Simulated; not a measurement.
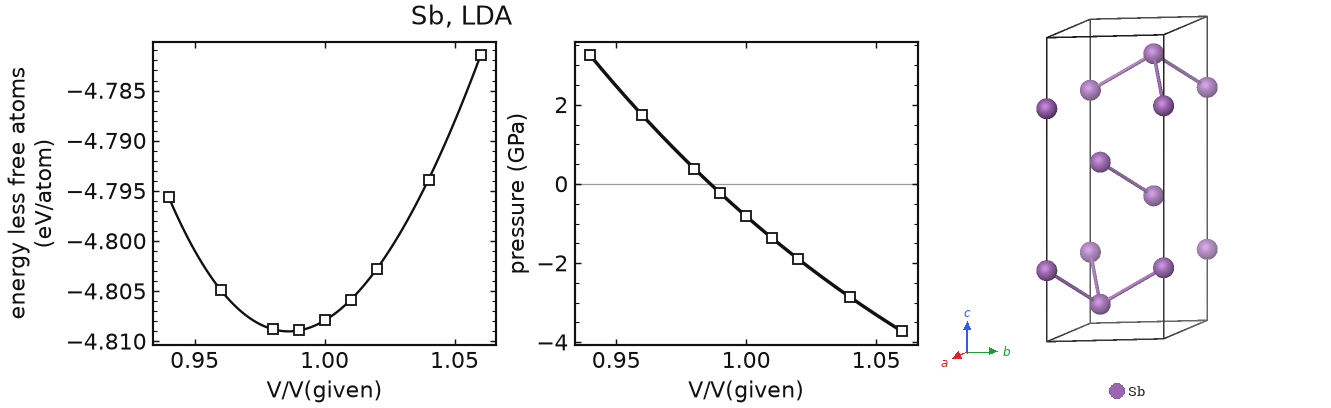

The plot gives the computed energy less free atoms and pressure against V/V(given) for Sb, space group R-3m (No. 166). The conventional cell is drawn beside the plot.

Cell as given: a = 4.493 Å, b = 4.493 Å, c = 4.493 Å, α = 57.20°, β = 57.20°, γ = 57.20°; 2 atoms.

Computed with an electronic-structure code: periodic Kohn-Sham DFT of a crystal at fixed atoms, scaled to the stated factor times the given cell; pressure positive in compression, energy less spherical unpolarised free atoms. Level: LDA.

| setting | value |
| --- | --- |
| method | all-electron LAPW |
| relativity | scalar |
| k mesh | 12×12×12 |
| occupations | Fermi–Dirac |
| smearing width | 0.03 eV |
| basis error target | 0.5 (meV/atom) |
| nucleus | Gaussian |

V(given) is 29.99 Å³/atom.

> How stiff is the solid, and where is its volume at rest?

A third-order Birch–Murnaghan fit gives V0 = 29.58 Å³/atom, B0 = 60.7 GPa and B′ = 4.5.

> What does the pressure do across the range?

It falls from 3.249 GPa at V/V(given) 0.94 to −3.726 GPa at 1.06, and changes sign near 0.99.

Limits of the calculation: no spin-orbit coupling on heavy atoms; the atomic fractions, and in a volume scan the shape, are frozen while scaling, which makes layered, chain and framework solids too stiff.

Timing: 9 timed runs behind this (inputs of 2 atoms) took 54 to 78 s of wall time each (median 55 s), on one thread of Arm Neoverse V2. Launch command: `dft run input.yaml --threads 1 --pin off --max-ram 3072MiB --backend cpu --events-out ev --progress --plain --runs-dir out`. The hosts were shared, and the program was a development build.
